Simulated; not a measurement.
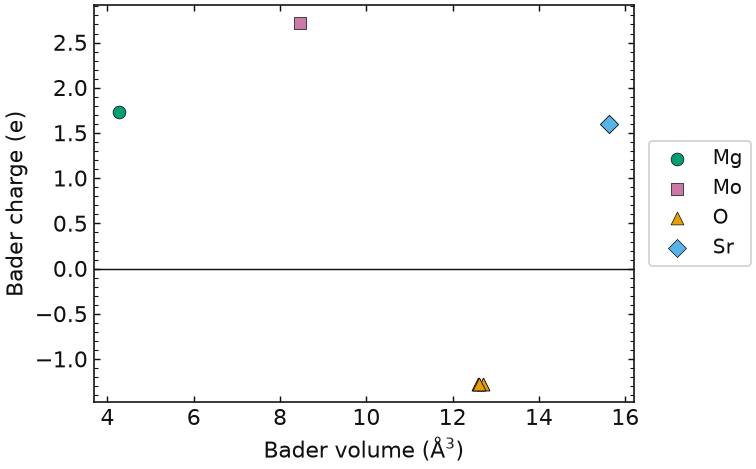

Bader charges of the atoms (positive: electrons lost), against the volumes of their basins.

Structure: Sr$_{2}$MgMoO$_{6}$, space group P-1 (No. 2), 10 atoms in the cell, a database entry, rescaled; a = 5.52 Å, b = 5.52 Å, c = 5.54 Å, α = 60.11°, β = 60.10°, γ = 90.00°.

Computed with an electronic-structure code: DFT with PBE, PAW plane waves, no spin polarisation, 4×4×5 k mesh, 420 eV cutoff, Fermi-Dirac smearing of 0.1 eV.

What are the charges by element?

Answer. The Bader charges are Mo +2.71 e, Mg +1.73 e, Sr +1.59 e and O −1.27 e. Summed over the cell, Sr gives up most (3.2 e) and O takes most (7.6 e).

Which atoms take the most room?

Answer. Sr has the largest basins, 15.6 Å³ on average, and Mg the smallest, 4.3 Å³.

The atoms aren't at rest in this cell (largest force 1.1 eV/Å), so the relaxed material can differ. The cell is at 7 GPa in this functional.

The run behind this (10 atoms in its input) took 86 s of wall time on one thread (processor not recorded). The program was a development build.
